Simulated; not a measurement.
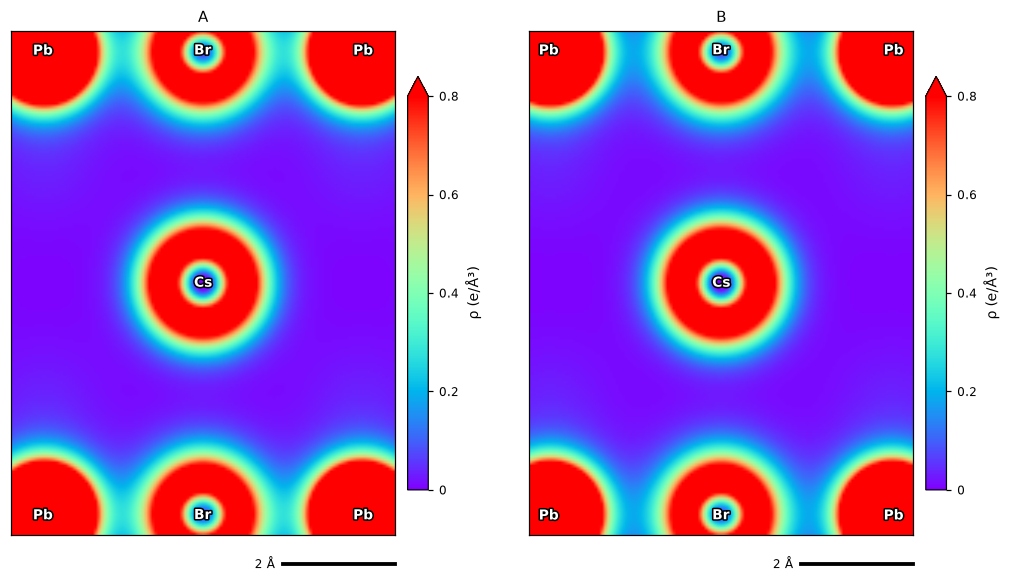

CsPbBr₃. The valence electron density of two cells that differ in size and shape, on the (101̄) plane of each (indices in the axes of the calculation cell), at one length scale and on one colour scale; one has 39.4 and the other 42.4 Å³ an atom.

Space group P4/mmm.

The calculation used DFT PBE, scalar-relativistic, plane waves, PAW.

Core electrons are frozen (PAW), and the valence fields are smoothed inside the atomic spheres.

The larger cell:

```
Cs Pb Br
1.0
     6.16350    0.00000    0.00000
     0.00000    6.16350    0.00000
     0.00000    0.00000    5.57650
Cs Pb Br
1 1 3
Direct
  0.00000 0.00000 0.00000
  0.50000 0.50000 0.50000
  0.00000 0.50000 0.50000
  0.50000 0.00000 0.50000
  0.50000 0.50000 0.00000
```

The smaller cell: a = 5.723 Å, b = 5.723 Å, c = 6.017 Å, α = 90.00°, β = 90.00°, γ = 90.00°.

> Which panel shows the smaller cell, and what does the compression change?

Panel A is the smaller cell, by 7 % in volume. From the larger cell to the smaller, one Cs–Br contact goes from 4.16 to 4.15 Å; Pb–Br goes from 3.08 to 2.86 Å, and the density at its midpoint from 0.19 to 0.28 e/Å³; the pressure goes from 0.9 to 2.3 GPa; the Kohn–Sham gap goes from 1.3 eV to 1.1 eV.

Of two timed runs behind this (PBE single point; inputs of 5 atoms), the shorter needed 15 s of wall time and the longer 18 s, on one thread of Arm Neoverse V1. Launch command: `dft run input.yaml --threads 1 --pin off --max-ram 2560MiB --backend cpu --events-out ev --progress --plain --runs-dir out`. The hosts were shared with other jobs. The program was a development build.
